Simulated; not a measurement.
Band-structure calculation of MoS2

The run: band-structure calculation of MoS2 (6 atoms in the cell). Method and program: DFT, PBE, PAW with the program's default frozen-core files, scalar-relativistic, no spin polarisation.

The structure derives from an entry of the Crystallography Open Database. It belongs to a series of runs on one base structure; here: PAW files in place of LAPW. Figures and captions count atoms from 1; the log counts them from 0 in places.

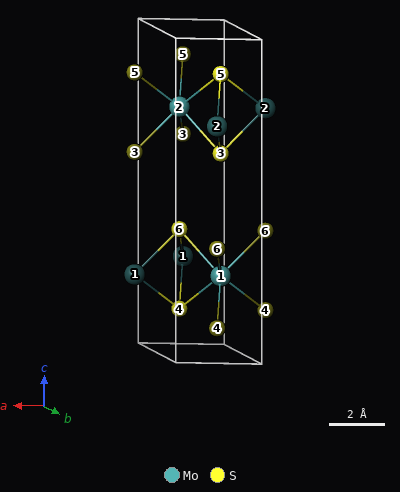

**Figure 1.** The structure as given in the input (ball-and-stick view of the cell of the calculation, seen at an oblique angle; neighbours outside the cell are drawn fainter; atoms are numbered from 1 in the order of the input).

**Summary**

- outcome: converged
- space group (tolerance 0.01 Å): P6₃/mmc (194)
- electrons treated: 52
- free energy: −13525.3915 eV
- Fermi energy: 11.559 eV
- pressure: 8.89 GPa
- field gradient V_zz (10²¹ V/m²): Mo −9.09, Mo −9.09, S −6.28, S −6.28, S −6.28, S −6.28
- electronic character: gap of 0.71 eV
- largest force (length of the vector): 1.215 eV/Å
- hardware: 2 threads of Intel Xeon (Granite Rapids), 64 GiB of memory available, shared host
- wall time: 20 s (CPU time 39 s)
- peak memory: 0.54 GiB

The program warns: the field gradients leave out spin–orbit coupling.

**Input file**
```yaml
crystal:
  lattice:
    - [3.1610016016, 0.0, 0.0]
    - [-1.5805008008, 2.7375076884, 0.0]
    - [0.0, 0.0, 12.295]
  atoms:
    - { symbol: Mo, position: [0.3333333333, 0.6666666667, 0.25] }
    - { symbol: Mo, position: [0.6666666667, 0.3333333333, 0.75] }
    - { symbol: S, position: [0.3333333333, 0.6666666667, 0.6275] }
    - { symbol: S, position: [0.6666666667, 0.3333333333, 0.1275] }
    - { symbol: S, position: [0.3333333333, 0.6666666667, 0.8725] }
    - { symbol: S, position: [0.6666666667, 0.3333333333, 0.3725] }
kpoints:
  mp_grid: { grid: [10, 10, 3] }
  band_path:
    path:
      - [0.0, 0.0, 0.0]
      - [0.5, 0.0, 0.0]
      - [0.3333333333, 0.3333333333, 0.0]
      - [0.0, 0.0, 0.0]
      - [0.0, 0.0, 0.5]
      - [0.5, 0.0, 0.5]
      - [0.3333333333, 0.3333333333, 0.5]
      - [0.0, 0.0, 0.5]
      - [0.5, 0.0, 0.5]
    npoints: 14
scf:
  occupations: { method: fermi_dirac, width: 0.03 }
hamiltonian:
  xc: pbe
  pseudopotentials: { kind: paw }
output:
  forces: true
  stress: true
  eigenvalues: true
  efg: { contact_densities: true }
  populations: true
  bader: true
  dos: { projected: true, de: 0.2, e_range: [-14, 8] }
  write_density: true
  write_potential: true
  elf: true
  volumetric_format: npy
```

Launched with:
```bash
dft run input.yaml --threads 2 --pin off --max-ram 6144MiB --backend cpu --events-out ev --progress --plain --runs-dir out
```

**What the program printed**
```
Mo: output.efg is read without spin–orbit coupling, which moves field gradients at and beside such atoms by some per cent and up to a factor of two; PAW files take it under magnetization.noncollinear and magnetization.spin_orbit
Engine: dft, x86_64-unknown-linux-gnu
Pseudopotentials: kind: paw
Pseudopotential: Mo, paw, valence charge 14, recommended cutoff 420 eV (normal), Mo.paw
Pseudopotential: S, paw, valence charge 6, recommended cutoff 420 eV (normal), S.paw
Functional definition: PBE
  parameter kappa = 0.804
  parameter beta = 0.06672455060314922
  exchange = pbe_x(kappa = kappa, mu = beta*pi^2/3)
  correlation = pbe_c(beta = beta)
Crystal: 6 atoms, lattice volume = 106.392 Å³
Basis set: ecut = 420 eV, 2057 PW (Γ), exchange–correlation on 48×48×180 points (8 copies of the dense FFT grid, shifted against one another)
Bands: 32, of which v1, the nominal top of the filled ones, is band 26 counted from 1 (25 counted from 0)
Symmetry: 24 space group operations
Space group: P63/mmc (ITA 194), of the structure as read, at distance tolerance 4.7e-5 Å
k-points: 28 of 300
Non-local potential: Mo, projectors of the file, l = 0: 3, l = 1: 2, l = 2: 2, l = 3: 1
Non-local potential: S, projectors of the file, l = 0: 2, l = 1: 2, l = 2: 2
PAW form: soft (Blöchl's): semilocal exchange-correlation on the pseudo side does not see the compensation charge
PAW one-centre angular grid: Mo, 590 points (default); XC on 64 Gauss nodes
PAW one-centre angular grid: S, 110 points (default); XC on 64 Gauss nodes
Initial density: superposition of atomic densities (neutral atoms: chi_scale 0, normalization atom), corrected by the library's trained network
Initial wavefunctions: pseudopotential atomic-orbital guess
Functional: x = pbe(κ = 0.804, μ = 0.2195149727645171), c = pbe(β = 0.06672455060314922)
SCF iter   1: F=—  HF=-13525.379410 eV  |F-HF|=—  |Δ(HF+E_count)|=         —  Δρ=5.69e-3  dr2=7.81e-3  ethr=1.77e-3  ⟨swp⟩=7.1  Hψ=3991  notcnv=0
preconditioner: auto → Resta (q_TF=auto, 2.421 Å⁻¹)  ε∞=8.3  [insulator: Δε(μ)=0.862 eV  Ē_g=7.980 eV  σ=0.030 eV  W_gap=1.00  n_scr=26 (ndim 8)  ℏωp=21.6 eV  f_vac=0.025  D(μ)=0.00/eV (n_scr^D=0)  ε∞_Penn≈8.3]
SCF iter   2: F=—  HF=-13525.386735 eV  |F-HF|=—  |Δ(HF+E_count)|=   7.33e-3  Δρ=3.20e-3  dr2=2.39e-3  ethr=1.50e-5  ⟨swp⟩=2.0  Hψ=1739  notcnv=0  defer=14
SCF iter   3: F=—  HF=-13525.391586 eV  |F-HF|=—  |Δ(HF+E_count)|=   4.85e-3  Δρ=5.62e-4  dr2=4.87e-4  ethr=4.59e-6  ⟨swp⟩=2.0  Hψ=1407  notcnv=0  defer=14
SCF iter   4: F=—  HF=-13525.391562 eV  |F-HF|=—  |Δ(HF+E_count)|=   2.46e-5  Δρ=1.14e-4  dr2=1.77e-5  ethr=9.37e-7  ⟨swp⟩=2.1  Hψ=1213  notcnv=0  defer=14
SCF iter   5: F=—  HF=-13525.391462 eV  |F-HF|=—  |Δ(HF+E_count)|=   9.94e-5  Δρ=4.31e-5  dr2=1.69e-6  ethr=3.40e-8  ⟨swp⟩=2.0  Hψ=1208  notcnv=0  defer=14
SCF iter   6: F=-13525.391465 eV  HF=-13525.391464 eV  |F-HF|=9.83e-8  |Δ(HF+E_count)|=   2.15e-6  Δρ=7.80e-6  dr2=6.41e-8  ethr=1.92e-10  ⟨swp⟩=10.7  Hψ=6822  notcnv=0
SCF 1 converged in 6 iterations: F = -13525.391465 eV  dr2 = 6.41e-8
  greatest PAW one-centre occupation: 0.998 electrons in one spin orbital (limit 2), on the Mo atom at site 1 (counted from 0), in its partial waves of l = 0
NSCF: frozen V_eff on 113 k-points
SCF converged after 6 iterations
Free energy (F): -13525.391465 eV
Harris-Foulkes:  -13525.391464 eV  (|F-HF|=9.83e-8)
Internal energy: -13525.391465 eV  (E = F + TS)
E sigma→0 (E₀):  -13525.391465 eV
Entropy (-TS):   -0.000000 eV (-0.000 meV/atom)
Fermi energy:    11.558920 eV
--- Per-component energies (eV) ---
  E_band       = -311.669258
  E_kinetic    = 1319.895775
  E_local      = -4080.040470  (includes V_loc(G=0)·N_el)
  E_nonlocal   = 398.976704
  E_hartree    = 1585.279912
  E_xc         = -759.736362
  E_vxc        = -813.661337  (∫ρ·V_xc dr)
  E_paw        = -8803.655872  (= ΣΔE_a)
  E_vpaw       = -307.401413  (= ΣTr[D̂ρ^β])
  E_aug_tail   = 0.000067  (compensation charges beyond the density's cutoff)
  E_ewald      = -3186.111217
  E_smearing   = -0.000000  (= −TS)
  E_closure    = 0.000000  (closes the sum)
  Σ components = -13525.391465   (vs F -13525.391465, Δ=0.00e0)
--- Forces (eV/Å), atoms counted from 1 ---
  atom   1  Mo    -0.00000000    -0.00000000     0.00000000
  atom   2  Mo     0.00000000     0.00000000     0.00000000
  atom   3  S      0.00000000     0.00000000    -1.21517209
  atom   4  S     -0.00000000    -0.00000000    -1.21517209
  atom   5  S      0.00000000     0.00000000     1.21517209
  atom   6  S      0.00000000    -0.00000000     1.21517209
  max |Σ_I F_I| component: 4.39e-17 eV/Å
--- Stress (GPa, compression-positive) ---
        6.667378       0.000000       0.000000
        0.000000       6.667378       0.000000
        0.000000       0.000000      13.324750
  P = ⅓ Tr σ = 8.8865 GPa (88.865 kbar)
--- PAW observables at the nuclei: V_zz in 10²¹ V/m², potentials from the cell's mean, atoms counted from 1 ---
  atom   1  Mo V_zz =    -9.086648   η = 0.0000   by run symmetry: allowed
            electrostatic potential = -6351.373660 V   contact ρ = 595256.692110 e/Å³
  atom   2  Mo V_zz =    -9.086648   η = 0.0000   by run symmetry: allowed
            electrostatic potential = -6351.373660 V   contact ρ = 595256.692110 e/Å³
  atom   3  S  V_zz =    -6.278887   η = 0.0000   by run symmetry: allowed
            electrostatic potential = -1636.849776 V   contact ρ = 19770.823333 e/Å³
  atom   4  S  V_zz =    -6.278887   η = 0.0000   by run symmetry: allowed
            electrostatic potential = -1636.849776 V   contact ρ = 19770.823333 e/Å³
  atom   5  S  V_zz =    -6.278887   η = 0.0000   by run symmetry: allowed
            electrostatic potential = -1636.849776 V   contact ρ = 19770.823333 e/Å³
  atom   6  S  V_zz =    -6.278887   η = 0.0000   by run symmetry: allowed
            electrostatic potential = -1636.849776 V   contact ρ = 19770.823333 e/Å³
--- Band table (eV; the first three rows and the last of 28) ---
  k-point 0: bands = ["-50.4900", "-50.4900", "-24.6617", "-24.6616", "-24.4442", "-24.4442", "-24.4442", "-24.4442", "-4.1504", "-3.9443", "-2.7032", "-2.3341", "4.0024", "4.9042", "7.3670", "7.3670", "7.3765", "7.3765", "7.7200", "8.5693", "8.5693", "8.6049", "8.6049", "9.8493", "10.0411", "11.1728", "13.1509", "13.1509", "13.1665", "13.1665", "13.4845", "13.4845"]
  k-point 1: bands = ["-50.4900", "-50.4900", "-24.6617", "-24.6616", "-24.4442", "-24.4442", "-24.4442", "-24.4442", "-4.1063", "-4.0046", "-2.6039", "-2.4209", "4.1906", "4.6294", "7.3693", "7.3693", "7.3741", "7.3741", "8.1448", "8.5782", "8.5782", "8.5960", "8.5960", "9.0305", "10.6493", "11.0481", "13.1525", "13.1525", "13.1598", "13.1598", "13.5236", "13.5236"]
  k-point 2: bands = ["-50.4860", "-50.4860", "-24.6535", "-24.6534", "-24.4851", "-24.4851", "-24.4534", "-24.4534", "-3.9957", "-3.7913", "-2.6410", "-2.2889", "4.1686", "5.0621", "7.0569", "7.0754", "7.2981", "7.5272", "7.5425", "8.0837", "8.3325", "8.3732", "8.8572", "10.0130", "10.0286", "10.8563", "12.9907", "13.0640", "13.1623", "13.2909", "13.3665", "13.4080"]
  k-point 27: bands = ["-50.4431", "-50.4431", "-24.7766", "-24.7766", "-24.6808", "-24.6808", "-24.5661", "-24.5661", "-1.8900", "-1.8710", "-1.7335", "-1.7141", "4.6632", "4.7242", "5.2459", "5.3227", "6.2874", "6.3427", "6.5712", "6.6677", "7.3054", "7.4710", "8.2952", "8.4535", "10.0669", "10.1296", "12.0457", "12.0659", "13.3577", "13.7173", "13.9610", "13.9779"]
--- Löwdin populations: 6 sites ---
  site symbol       q [e]
     0     Mo     13.7096
     1     Mo     13.7096
     2      S      6.0414
     3      S      6.0414
     4      S      6.0414
     5      S      6.0414
  spilling = 0.007982 (of n_electrons = 52.000000)
--- Bader charges: 6 sites ---
  site symbol  charge [e]  shift [e]
     0     Mo      1.2456     0.0024
     1     Mo      1.2456     0.0024
     2      S     -0.6228     0.0012
     3      S     -0.6228     0.0012
     4      S     -0.6228     0.0012
     5      S     -0.6228     0.0012
  estimated error of the sums over rays = 7.5e-4 e
```

**File bader_charges.tsv**
```
# site	symbol	x_ang	y_ang	z_ang	partial_charge_e	electrons	volume_ang3	relative_density_drop	shared_charge_e	partial_wave_shift_e
# quadrature_error_electrons = 7.5e-4
0	Mo	0.0000	1.8250	3.0738	1.24556	40.75444	12.16	-	1.24556	0.00238
1	Mo	1.5805	0.9125	9.2213	1.24559	40.75441	12.16	-	1.24559	0.00238
2	S	0.0000	1.8250	7.7151	-0.62280	16.62280	20.52	-	-0.62280	0.00119
3	S	1.5805	0.9125	1.5676	-0.62278	16.62278	20.52	-	-0.62278	0.00119
4	S	0.0000	1.8250	10.7274	-0.62280	16.62280	20.52	-	-0.62280	0.00119
5	S	1.5805	0.9125	4.5799	-0.62278	16.62278	20.52	-	-0.62278	0.00119
```

**File populations.tsv**
```
# site	symbol	l	j	q
# orbitals = lowdin
# n_electrons = 52.000000
# spilling = 0.007982
0	Mo	0_4S	-	1.963944
0	Mo	0_5S	-	0.515108
0	Mo	1_4P	-	5.992669
0	Mo	2_4D	-	5.237887
1	Mo	0_4S	-	1.963944
1	Mo	0_5S	-	0.515108
1	Mo	1_4P	-	5.992669
1	Mo	2_4D	-	5.237887
2	S	0_3S	-	1.751776
2	S	1_3P	-	4.289650
3	S	0_3S	-	1.751776
3	S	1_3P	-	4.289650
4	S	0_3S	-	1.751776
4	S	1_3P	-	4.289650
5	S	0_3S	-	1.751776
5	S	1_3P	-	4.289650
```

**File rho_z.tsv**
```
# z_ang	rho[e/angstrom^3]
# format = dft-planar-average/11
# lattice	3.161001602	0.000000000	0.000000000
# lattice	-1.580500801	2.737507688	0.000000000
# lattice	0.000000000	0.000000000	12.295000000
# sites	6
# site	42	0.000000000	1.825005126	3.073750000
# site	42	1.580500801	0.912502563	9.221250000
# site	16	0.000000000	1.825005126	7.715112500
# site	16	1.580500801	0.912502563	1.567612500
# site	16	0.000000000	1.825005126	10.727387500
# site	16	1.580500801	0.912502563	4.579887500
0.000000	4.155174e-2
0.136611	4.550688e-2
0.273222	5.791001e-2
0.409833	8.060754e-2
0.546444	1.162174e-1
0.683056	1.670650e-1
0.819667	2.316543e-1
0.956278	3.012626e-1
1.092889	3.617117e-1
1.229500	4.019204e-1
1.366111	4.236546e-1
1.502722	4.401745e-1
1.639333	4.636223e-1
1.775944	4.925773e-1
1.912556	5.156077e-1
2.049167	5.259471e-1
2.185778	5.373253e-1
2.322389	5.866502e-1
2.459000	7.046951e-1
2.595611	8.850394e-1
2.732222	1.081725e0
2.868833	1.237189e0
3.005444	1.318237e0
3.142056	1.318237e0
3.278667	1.237189e0
3.415278	1.081725e0
3.551889	8.850394e-1
3.688500	7.046951e-1
3.825111	5.866502e-1
3.961722	5.373253e-1
4.098333	5.259471e-1
4.234944	5.156077e-1
4.371556	4.925773e-1
4.508167	4.636223e-1
4.644778	4.401745e-1
4.781389	4.236546e-1
4.918000	4.019204e-1
5.054611	3.617117e-1
5.191222	3.012626e-1
5.327833	2.316543e-1
5.464444	1.670650e-1
5.601056	1.162174e-1
5.737667	8.060754e-2
5.874278	5.791001e-2
6.010889	4.550688e-2
6.147500	4.155174e-2
6.284111	4.550688e-2
6.420722	5.791001e-2
6.557333	8.060754e-2
6.693944	1.162174e-1
6.830556	1.670650e-1
6.967167	2.316543e-1
7.103778	3.012626e-1
7.240389	3.617117e-1
7.377000	4.019204e-1
7.513611	4.236546e-1
7.650222	4.401745e-1
7.786833	4.636223e-1
7.923444	4.925773e-1
8.060056	5.156077e-1
8.196667	5.259471e-1
8.333278	5.373253e-1
8.469889	5.866502e-1
8.606500	7.046951e-1
8.743111	8.850394e-1
8.879722	1.081725e0
9.016333	1.237189e0
9.152944	1.318237e0
9.289556	1.318237e0
9.426167	1.237189e0
9.562778	1.081725e0
9.699389	8.850394e-1
9.836000	7.046951e-1
9.972611	5.866502e-1
10.109222	5.373253e-1
10.245833	5.259471e-1
10.382444	5.156077e-1
10.519056	4.925773e-1
10.655667	4.636223e-1
10.792278	4.401745e-1
10.928889	4.236546e-1
11.065500	4.019204e-1
11.202111	3.617117e-1
11.338722	3.012626e-1
11.475333	2.316543e-1
11.611944	1.670650e-1
11.748556	1.162174e-1
11.885167	8.060754e-2
12.021778	5.791001e-2
12.158389	4.550688e-2
```

**File v_z.tsv**
```
# z_ang	v_es[eV]	v_tot[eV]
# format = dft-planar-average/11
# xc	pbe
# density_cutoff_ev	1680
# datasets	Mo=:simpson_from_first_knot:soft	S=:simpson_from_first_knot:soft
# lattice	3.161001602	0.000000000	0.000000000
# lattice	-1.580500801	2.737507688	0.000000000
# lattice	0.000000000	0.000000000	12.295000000
# sites	6
# site	42	0.000000000	1.825005126	3.073750000
# site	42	1.580500801	0.912502563	9.221250000
# site	16	0.000000000	1.825005126	7.715112500
# site	16	1.580500801	0.912502563	1.567612500
# site	16	0.000000000	1.825005126	10.727387500
# site	16	1.580500801	0.912502563	4.579887500
0.000000	1.556288e1	1.044284e1
0.136611	1.549183e1	1.022266e1
0.273222	1.526437e1	9.545837e0
0.409833	1.483856e1	8.504846e0
0.546444	1.413758e1	7.064638e0
0.683056	1.300593e1	5.047827e0
0.819667	1.117569e1	2.299598e0
0.956278	8.722721e0	-1.006949e0
1.092889	6.253017e0	-4.253997e0
1.229500	4.378874e0	-6.912211e0
1.366111	3.224504e0	-8.796542e0
1.502722	2.576383e0	-9.978824e0
1.639333	2.240437e0	-1.057304e1
1.775944	2.141684e0	-1.065858e1
1.912556	2.324029e0	-1.028494e1
2.049167	2.787140e0	-9.664067e0
2.185778	3.082546e0	-9.403456e0
2.322389	2.450713e0	-1.022404e1
2.459000	5.405559e-1	-1.244751e1
2.595611	-2.190235e0	-1.557720e1
2.732222	-4.925789e0	-1.870109e1
2.868833	-7.068944e0	-2.114160e1
3.005444	-8.238276e0	-2.248272e1
3.142056	-8.238276e0	-2.248272e1
3.278667	-7.068944e0	-2.114160e1
3.415278	-4.925789e0	-1.870109e1
3.551889	-2.190235e0	-1.557720e1
3.688500	5.405559e-1	-1.244751e1
3.825111	2.450713e0	-1.022404e1
3.961722	3.082546e0	-9.403456e0
4.098333	2.787140e0	-9.664067e0
4.234944	2.324029e0	-1.028494e1
4.371556	2.141684e0	-1.065858e1
4.508167	2.240437e0	-1.057304e1
4.644778	2.576383e0	-9.978824e0
4.781389	3.224504e0	-8.796542e0
4.918000	4.378874e0	-6.912211e0
5.054611	6.253017e0	-4.253997e0
5.191222	8.722721e0	-1.006949e0
5.327833	1.117569e1	2.299598e0
5.464444	1.300593e1	5.047827e0
5.601056	1.413758e1	7.064638e0
5.737667	1.483856e1	8.504846e0
5.874278	1.526437e1	9.545837e0
6.010889	1.549183e1	1.022266e1
6.147500	1.556288e1	1.044284e1
6.284111	1.549183e1	1.022266e1
6.420722	1.526437e1	9.545837e0
6.557333	1.483856e1	8.504846e0
6.693944	1.413758e1	7.064638e0
6.830556	1.300593e1	5.047827e0
6.967167	1.117569e1	2.299598e0
7.103778	8.722721e0	-1.006949e0
7.240389	6.253017e0	-4.253997e0
7.377000	4.378874e0	-6.912211e0
7.513611	3.224504e0	-8.796542e0
7.650222	2.576383e0	-9.978824e0
7.786833	2.240437e0	-1.057304e1
7.923444	2.141684e0	-1.065858e1
8.060056	2.324029e0	-1.028494e1
8.196667	2.787140e0	-9.664067e0
8.333278	3.082546e0	-9.403456e0
8.469889	2.450713e0	-1.022404e1
8.606500	5.405559e-1	-1.244751e1
8.743111	-2.190235e0	-1.557720e1
8.879722	-4.925789e0	-1.870109e1
9.016333	-7.068944e0	-2.114160e1
9.152944	-8.238276e0	-2.248272e1
9.289556	-8.238276e0	-2.248272e1
9.426167	-7.068944e0	-2.114160e1
9.562778	-4.925789e0	-1.870109e1
9.699389	-2.190235e0	-1.557720e1
9.836000	5.405559e-1	-1.244751e1
9.972611	2.450713e0	-1.022404e1
10.109222	3.082546e0	-9.403456e0
10.245833	2.787140e0	-9.664067e0
10.382444	2.324029e0	-1.028494e1
10.519056	2.141684e0	-1.065858e1
10.655667	2.240437e0	-1.057304e1
10.792278	2.576383e0	-9.978824e0
10.928889	3.224504e0	-8.796542e0
11.065500	4.378874e0	-6.912211e0
11.202111	6.253017e0	-4.253997e0
11.338722	8.722721e0	-1.006949e0
11.475333	1.117569e1	2.299598e0
11.611944	1.300593e1	5.047827e0
11.748556	1.413758e1	7.064638e0
11.885167	1.483856e1	8.504846e0
12.021778	1.526437e1	9.545837e0
12.158389	1.549183e1	1.022266e1
```

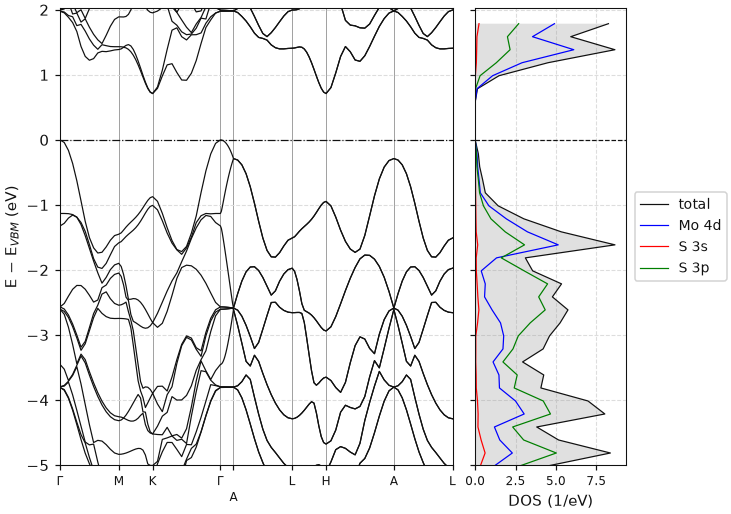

**Figure 2.** Band structure along Γ–M–K–Γ–A–L–H–A–L and density of states (projected on Löwdin-orthogonalised atomic shells), with energies from the valence-band top. There is a gap of 0.71 eV on this path, indirect, from Γ to K.

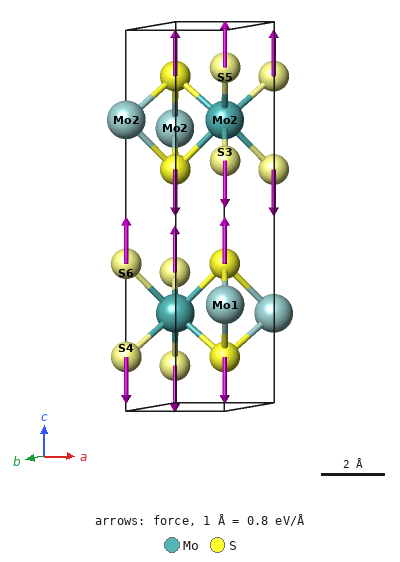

**Figure 3.** Forces on the atoms as pink arrows (ball-and-stick view of the cell of the calculation, seen at an oblique angle; neighbours outside the cell are drawn fainter; atoms are numbered from 1 in the order of the input). The largest act on all 4 S atoms (1.22 eV/Å). The geometry is not a stationary point of this energy.

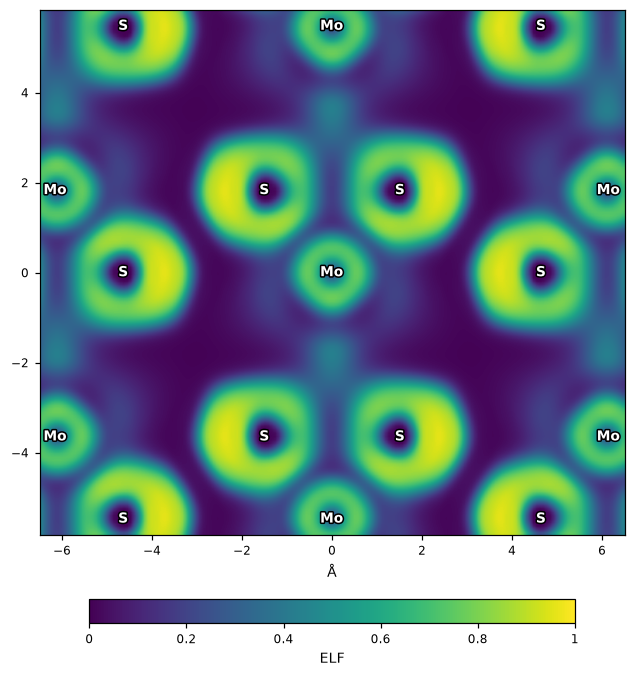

**Figure 4.** Electron localisation function on the (110) plane of the conventional cell. The section cuts through Mo and S sites. Mo–S (2.37 Å): the ELF is about 0.45 at the midpoint. The strong features right at Mo lie inside the PAW spheres (semicore, d or f shells) and say nothing about bonding. The plotted fields are those of the smooth pseudo-waves, so they aren't physical inside the PAW spheres.
